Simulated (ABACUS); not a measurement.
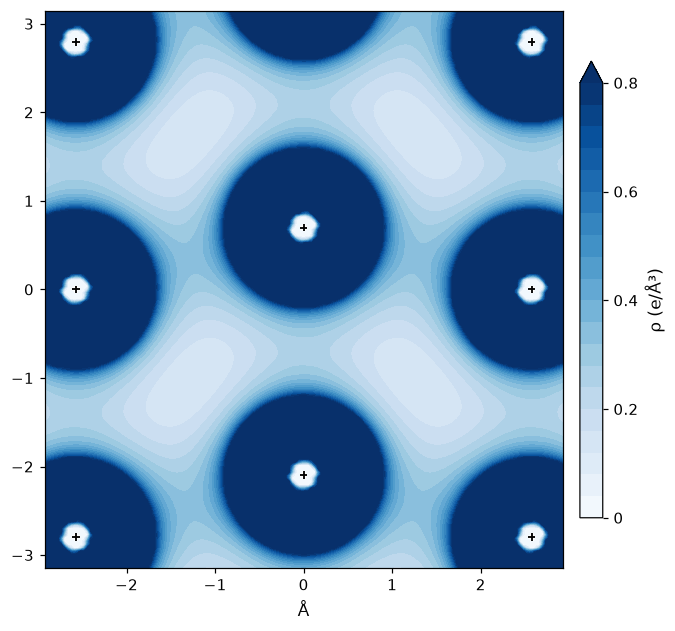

The valence electron density on a plane through atoms (crosses mark nuclei in the plane).

Method: ABACUS 3.10.1, Kohn-Sham DFT of a periodic cell, PBE, SG15 ONCV 1.2 PBE.

Candidates:
A. Ge, a = 5.15 Å, b = 5.15 Å, c = 2.79 Å, α = 90.00°, β = 90.00°, γ = 90.00°. Space group I4₁/amd; a structure from a database of computed crystals, not necessarily the ambient phase; computed pressure about 4 GPa in this cell.
B. SnPt, a = 4.10 Å, b = 4.10 Å, c = 5.44 Å, α = 90.00°, β = 90.00°, γ = 120.00°. Space group P6₃/mmc; computed pressure about 8 GPa in this cell.

Q: Which system is this?

A: Candidate A: Ge on the (100) plane of the conventional cell, which holds Ge. Ge–Ge (2.67 Å): the density is about 0.33 e/Å³ at the midpoint. Ge–Ge (2.79 Å): ρ at the midpoint is about 0.26 e/Å³.

Time and hardware: of two timed runs behind this (inputs of 2 to 4 atoms), the shorter took 11 s of wall time and the longer 70 s, on 4 MPI ranks of Intel Xeon Platinum 8259CL (Skylake/Cascade Lake) or Intel Xeon Platinum 8488C (Sapphire Rapids). The hosts were shared with other jobs.
